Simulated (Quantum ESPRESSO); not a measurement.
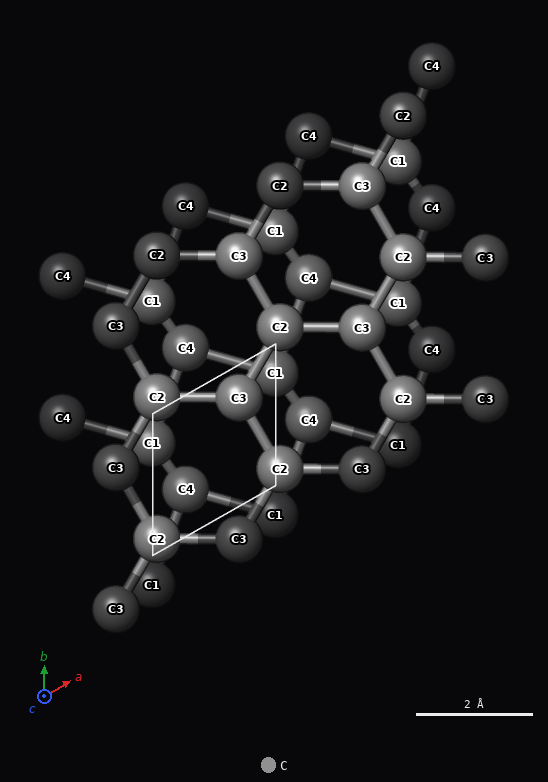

Figure 1. The structure (ball-and-stick view of the cell of the calculation, set on other vectors, repeated 2 × 2 × 1, along the c axis; neighbours outside the cell are drawn fainter; atoms are numbered from 1 in the order of the input). An atom can appear more than once, as a periodic image. Near neighbours in the periodic cell (some may lie outside the picture): C has 3 C at 1.01 to 1.75 Å.

Fields calculation of C

System: C (4 atoms in the cell).
Method: Kohn-Sham DFT of a periodic cell, LDA, PseudoDojo 0.4.1 SR LDA standard (Quantum ESPRESSO 7.5).

The structure derives from an entry of the Crystallography Open Database. The run did not end well.

## The program's output
```
This program is part of the open-source Quantum ESPRESSO suite
     for quantum simulation of materials; please cite
         "P. Giannozzi et al., J. Phys.:Condens. Matter 21 395502 (2009);
         "P. Giannozzi et al., J. Phys.:Condens. Matter 29 465901 (2017);
         "P. Giannozzi et al., J. Chem. Phys. 152 154105 (2020);
          URL
     in publications or presentations arising from this work. More details at

     G-vector sticks info
     --------------------
     sticks:   dense  smooth     PW     G-vecs:    dense   smooth      PW
     Sum        2573    2573    853                39685    39685    7649

     Using Slab Decomposition

     bravais-lattice index     =            0
     lattice parameter (alat)  =      21.2407  a.u.
     unit-cell volume          =     394.3410 (a.u.)^3
     number of atoms/cell      =            4
     number of atomic types    =            1
     number of electrons       =        16.00
     number of Kohn-Sham states=           14
     kinetic-energy cutoff     =      82.0000  Ry
     charge density cutoff     =     328.0000  Ry
     scf convergence threshold =      8.0E-10
     mixing beta               =       0.5000
     number of iterations used =            8  plain     mixing
     Exchange-correlation= SLA  PW   NOGX NOGC
                           (   1   4   0   0   0   0   0)

     celldm(1)=  21.240698  celldm(2)=   0.000000  celldm(3)=   0.000000
     celldm(4)=   0.000000  celldm(5)=   0.000000  celldm(6)=   0.000000

     crystal axes: (cart. coord. in units of alat)
               a(1) = (   0.109430   0.063179   0.991985 )
               a(2) = (  -0.109430   0.063179   0.991985 )
               a(3) = (   0.000000  -0.126358   0.991985 )

     reciprocal axes: (cart. coord. in units 2 pi/alat)
               b(1) = (  4.569146  2.637997  0.336027 )
               b(2) = ( -4.569146  2.637997  0.336027 )
               b(3) = (  0.000000 -5.275995  0.336027 )

     PseudoPot. # 1 for C  read from file:
     C.upf
     Pseudo is Norm-conserving + core correction, Zval =  4.0
     Generated using ONCVPSP code by D. R. Hamann
     Using radial grid of 1234 points,  4 beta functions with:
                l(1) =   0
                l(2) =   0
                l(3) =   1
                l(4) =   1

     atomic species   valence    mass     pseudopotential
     C                 4.00    12.01100     C ( 1.00)

     No symmetry found

   Cartesian axes

     site n.     atom                  positions (alat units)
         1        C      tau(   1) = (   0.1032213   0.0349249   1.1488282  )
         2        C      tau(   2) = (   0.0020694   0.0094181   2.8244743  )
         3        C      tau(   3) = (   0.0020694   0.0094181   0.8395130  )
         4        C      tau(   4) = (   0.0020694   0.0094181   2.1310770  )

     number of k points=   504  Fermi-Dirac smearing, width (Ry)=  0.0037

     Number of k-points >= 100: set verbosity='high' to print them.

     Dense  grid:    39685 G-vectors     FFT dimensions: ( 125, 125, 125)

     Initial potential from superposition of free atoms

     starting charge      15.9998, renormalised to      16.0000
     Starting wfcs are   16 randomized atomic wfcs

     Self-consistent Calculation

     iteration #  1     ecut=    82.00 Ry     beta= 0.50
     Davidson diagonalization with overlap
     ethr =  1.00E-02,  avg # of iterations =  6.7
```

The run was set up as follows.

## The input
```
&CONTROL
  calculation = 'scf'
  prefix = 'pwscf'
  outdir = './tmp'
  pseudo_dir = './pseudo'
  tprnfor = .true.
  tstress = .true.
  disk_io = 'low'
/
&SYSTEM
  ibrav = 0
  nat = 4
  ntyp = 1
  ecutwfc = 82
  nbnd = 14
  occupations = 'smearing'
  smearing = 'fd'
  degauss = 0.00367493
/
&ELECTRONS
  conv_thr = 8d-10
  electron_maxstep = 120
  mixing_beta = 0.5
/
ATOMIC_SPECIES
C     12.0110 C.upf
CELL_PARAMETERS angstrom
   1.2299994600    0.7101405200   11.1500000000
  -1.2299994600    0.7101405200   11.1500000000
   0.0000000000   -1.4202810400   11.1500000000
ATOMIC_POSITIONS crystal
C      0.9498020900    0.0065354500    0.2017733700
C      0.9833993000    0.9644881800    0.8994088800
C      0.3163993000    0.2974881800    0.2324088800
C      0.7503993000    0.7314881800    0.6664088800
K_POINTS automatic
10 10 10 0 0 0
```

Command:
```bash
OMP_NUM_THREADS=1 pw.x -in pw.in > pw.out
```

## Outcome

```json
{"quantity": "outcome", "value": "stopped at the time limit"}
{"quantity": "space group (tolerance 0.01 Å)", "value": "P1 (1)"}
{"quantity": "hardware", "value": "1 thread of Intel Xeon (Sapphire Rapids), 16 GiB of memory available, shared host"}
{"quantity": "wall time", "value": "25 min"}
{"quantity": "peak memory", "value": "0.7 GiB"}
```

The run was cut off by its time limit, so the output is incomplete.
